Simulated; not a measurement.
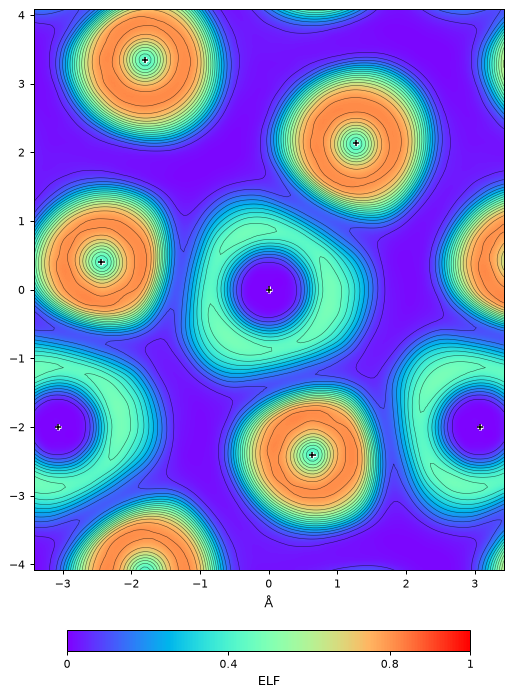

The ELF on a plane through atoms (crosses mark nuclei in the plane).

These are results of DFT PBEsol, scalar-relativistic, plane waves, PAW, not measurements.

Candidates:
A. PbF2, a = 6.14 Å, b = 3.76 Å, c = 7.47 Å, α = 90.00°, β = 90.00°, γ = 90.00°. Space group Pnma; changed on purpose from its base cell (volume × 0.91, shape and atoms relaxed); computed pressure about 7 GPa in this cell.
B. Sc3CoC4, a = 3.40 Å, b = 4.29 Å, c = 11.83 Å, α = 90.00°, β = 90.00°, γ = 90.00°. Space group Immm; computed without spin polarisation.
C. SrSnP, a = 4.32 Å, b = 4.32 Å, c = 8.89 Å, α = 90.00°, β = 90.00°, γ = 90.00°. Space group P4/nmm; a structure from a database of computed crystals, not necessarily the ambient phase.

Q: Which candidate gave the map?

A: Candidate A: PbF2 on the (010) plane of the conventional cell, which holds Pb and F. Pb–F (2.47 Å): the ELF is about 0.15 at the midpoint; no shared electron pair shows on this line.

Wall times: PBEsol fixed-volume relaxation (12 atoms), 52 s on 4 threads of Arm Neoverse V2; PBEsol single point (2 runs, 6 to 8 atoms), 86 s to 4.1 min each on 2 threads of Arm Neoverse V1. Each time covers all that its run computed. The hosts were shared, and the program was a development build.
